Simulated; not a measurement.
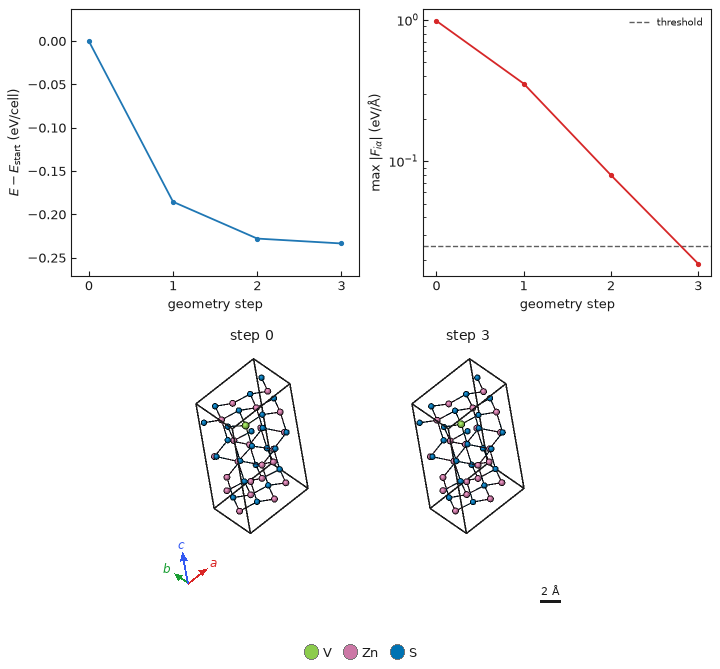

First and last geometry of a relaxation of a defect cell of composition VZn20S21 (cell charge +1), with the history of the run. A ball-and-stick model of the cell of the calculation (origin shifted), seen slightly off an axis.

Case: V on a Zn site (a), charge +1, atoms relaxed at the host's cell.

Theory: DFT PBE, scalar-relativistic, plane waves, PAW. (plane-wave cutoff 420 eV; k-point mesh 2 × 2 × 2; occupations gaussian; smearing width 0.01 eV; collinear spin; atoms relaxed in a fixed cell; force threshold 0.025 eV/Å; at most 45 steps)

### What do the curves and the structures tell?

It converged. After 3 geometry steps the energy has fallen by 0.233 eV per cell of the calculation. The largest force component goes from 0.98 to 0.019 eV/Å. The atom that moves furthest is an S atom (0.21 Å along [−1 −1 3]). Largest moves by element: S 0.21 Å, V 0.15 Å, Zn 0.07 Å. The cell doesn't change. Among the contacts that change: S–V 2.390 → 2.320 Å, S–Zn 2.347 → 2.412 Å, S–Zn 2.365 → 2.409 Å, S–Zn 2.365 → 2.343 Å. Among the angles between lasting bonds that change: S–V–S 104.8° → 109.4°, V–S–Zn 114.5° → 110.1°, S–V–S 113.8° → 109.5°. Cost: 4.4 min on 4 threads of Arm Neoverse V1, with other jobs on the host, peak memory 4.2 GiB.

Limits of the set-up: the cell is charged, on a uniform background, and energies carry no finite-size correction.
